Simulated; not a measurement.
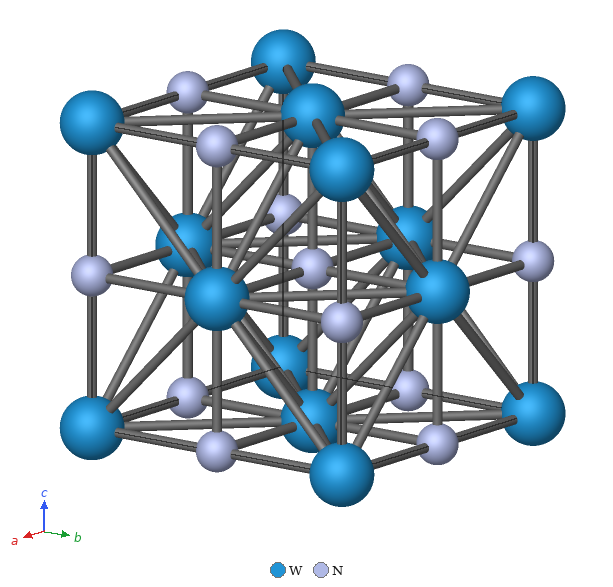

An orthographic ball-and-stick view of the structure, from a general direction. Lines trace the edges of the conventional unit cell.

WN, space group Fm-3m (No. 225), a = 4.07 Å, b = 4.07 Å, c = 4.07 Å, α = 90.00°, β = 90.00°, γ = 90.00°.

The calculation used an electronic-structure code, DFT r2SCAN, scalar-relativistic, plane waves, PAW, with wavefunction cutoff 500 eV, k-points about 0.15 Å⁻¹ apart, Gaussian smearing of 0.1 eV, no spin polarisation.

Question: Metal or not?

Answer: A metal: bands cross the Fermi level.

Question: Give the pressure and its sign.

Answer: The computed pressure is 106.5 GPa (compressed: it would expand).

The structure comes from a structure as deposited in the Crystallography Open Database. The cell was then strained or its atoms displaced on purpose. A calculation with the program used it as input.

At this level of theory the cell isn't at rest (compressed, at 106 GPa), so its distances can differ from those at equilibrium, the more so the softer the solid.

Run time: the r2SCAN single point behind this (2 atoms in its input) took 10 s (wall time) on one thread (processor not recorded). The command was `dft run input.yaml --threads 1 --pin off --max-ram 1331MiB --backend cpu --events-out ev --progress --plain --runs-dir out`. The program was a development build.
